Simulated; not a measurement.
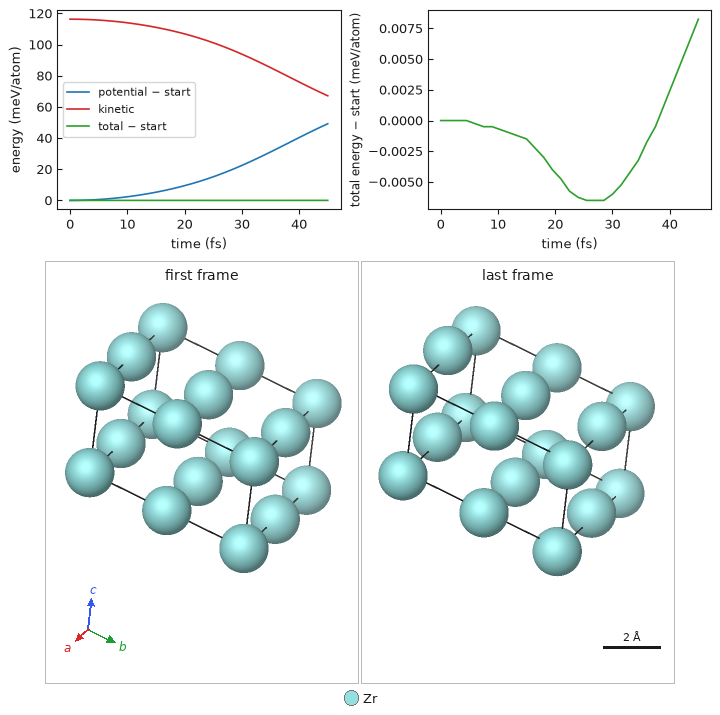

First-principles dynamics of a 4-atom cell of Zr (set up in Im-3m), 45 fs long. Style: spheres-only. Shown: the simulation cell, from a free direction.

All numbers below come from DFT, PBE, PAW with the program's default frozen-core files, scalar-relativistic. Run with plane-wave cutoff 420 eV; k-point mesh 4 × 4 × 7; Fermi-Dirac smearing 0.08 eV; constant energy (NVE); velocities drawn for 1200 K; time step 1.5 fs.

> Is this trajectory numerically sound?

The total energy stays between −0.0065 and 0.0083 meV per atom of its start. A straight-line fit has a slope that amounts to +0.0024 meV per atom over 45 fs (under 0.1 % of the mean kinetic energy), and the ripple about it is under 0.1 % of the kinetic energy's fluctuation. With a drift under 2 % and a ripple under 7 %, the integration is accurate. Over the second half the temperature averages 895 K (spread ±121 K). The potential energy still changes at the end, so equilibrium isn't shown. The potential energy in the second half lies on average 29.6 meV per atom above the first frame. The mean pressure there is 1.9 GPa.

The run took 2 min on 2 threads of Intel(R) Xeon(R) Platinum 8259CL CPU @ 2.50GHz (Skylake/Cascade Lake), on a shared host, peak memory 0.53 GiB.
